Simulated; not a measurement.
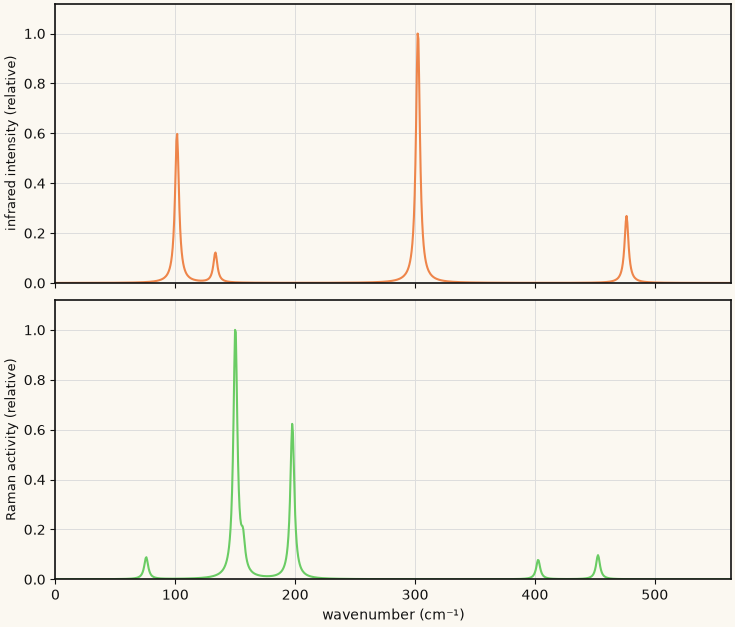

**Figure.** Infrared and Raman spectrum of the zone-centre phonons for BiClO, space group P4/nmm (No. 129). Lines are broadened by Lorentzians of 4 cm⁻¹ full width; each panel is scaled to its strongest line. These are zero-field (TO) frequencies; inactive modes don't show.

The strongest infrared line is at 302.4 cm⁻¹, followed by 101.4 (59 % of it), 476.4 (26 % of it) and 133.4 (12 % of it). The strongest Raman line is at 150.1 cm⁻¹, followed by 197.6 (62 % of it), 156.5 (11 % of it) and 452.6 (10 % of it). No mode is active in both spectra, the mutual exclusion of a crystal with an inversion centre.

Calculation: static Raman activity and infrared intensity of zone-centre phonons of an insulator with atoms at rest in the given cell, summed over the level, zero field, imaginary frequencies are negative; plane waves with PAW datasets. Level: LDA, no spin polarisation.

- wave cutoff: 420 eV
- k mesh: 6×6×4
- occupations: fixed
- pressure: 0 GPa

Structure:
```cif
data_structure
_symmetry_space_group_name_H-M 'P 1'
_symmetry_Int_Tables_number 1
_cell_length_a 3.8508
_cell_length_b 3.8508
_cell_length_c 7.1681
_cell_angle_alpha 90.000
_cell_angle_beta 90.000
_cell_angle_gamma 90.000
_cell_volume 106.29
loop_
_atom_site_label
_atom_site_type_symbol
_atom_site_fract_x
_atom_site_fract_y
_atom_site_fract_z
_atom_site_occupancy
Bi1 Bi 0.50000 0.00000 0.32530 1
Bi2 Bi 0.00000 0.50000 0.67470 1
Cl1 Cl 0.00000 0.50000 0.14487 1
Cl2 Cl 0.50000 0.00000 0.85513 1
O1 O 0.00000 0.00000 0.50000 1
O2 O 0.50000 0.50000 0.50000 1
```

The LDA phonon run behind this took 18 min of wall time on 2 threads of Intel Xeon at 2.5 GHz (Skylake/Cascade Lake), with a peak memory of 1.5 GiB. The command was `dft run input.yaml --threads 2 --pin off --max-ram 6144MiB --backend cpu --events-out ev --progress --plain --runs-dir out`. The host was shared, so the time is rough. The program was a development build.
